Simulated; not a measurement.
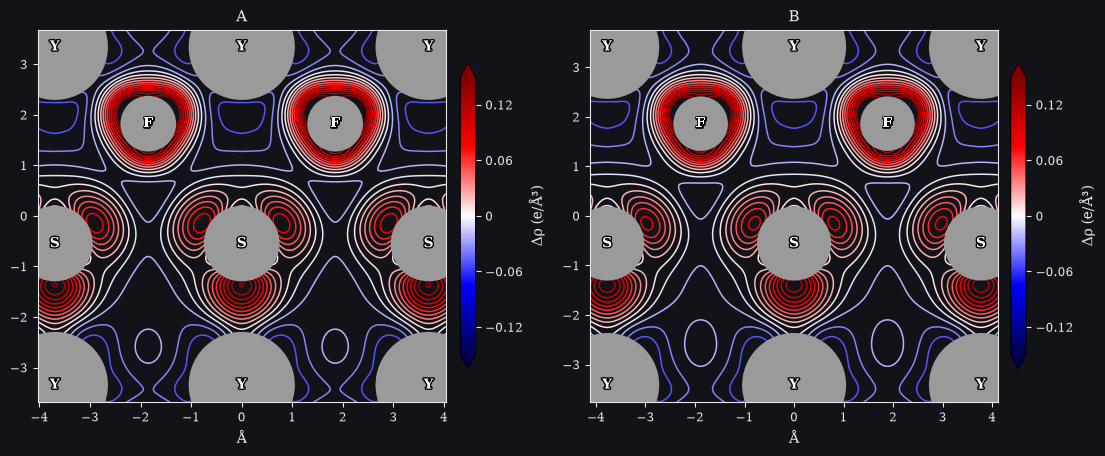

YSF: deformation density on the (010) plane of the conventional cell at two volumes, with the same fractional coordinates and one colour scale. Grey discs cover the cores. Panel A has 94 % of the volume of panel B.

Space group P4/nmm. The cell comes from a database of computed structures, not from a measurement.

Level of theory: DFT r2SCAN, scalar-relativistic, plane waves, PAW.

### What changes between the database cell and the scaled one?

From B to A, S–Y goes from 2.81 to 2.75 Å, and Δρ at its midpoint from +0.047 to +0.051 e/Å³.
- The pressure is 0.1 GPa in B and 8.3 GPa in A.
- Bader charges in B: Y +2.16, S −1.31 and F −0.85 e; in A: Y +2.14, S −1.30 and F −0.84 e.
- The rearranged charge is 0.25 e an atom in B and 0.25 e in A.

Cost: of two timed runs behind this (inputs of 6 atoms), the shorter took 43 s of wall time and the longer 44 s, on 2 threads of Arm Neoverse N1. The hosts were shared, and the program was a development build.
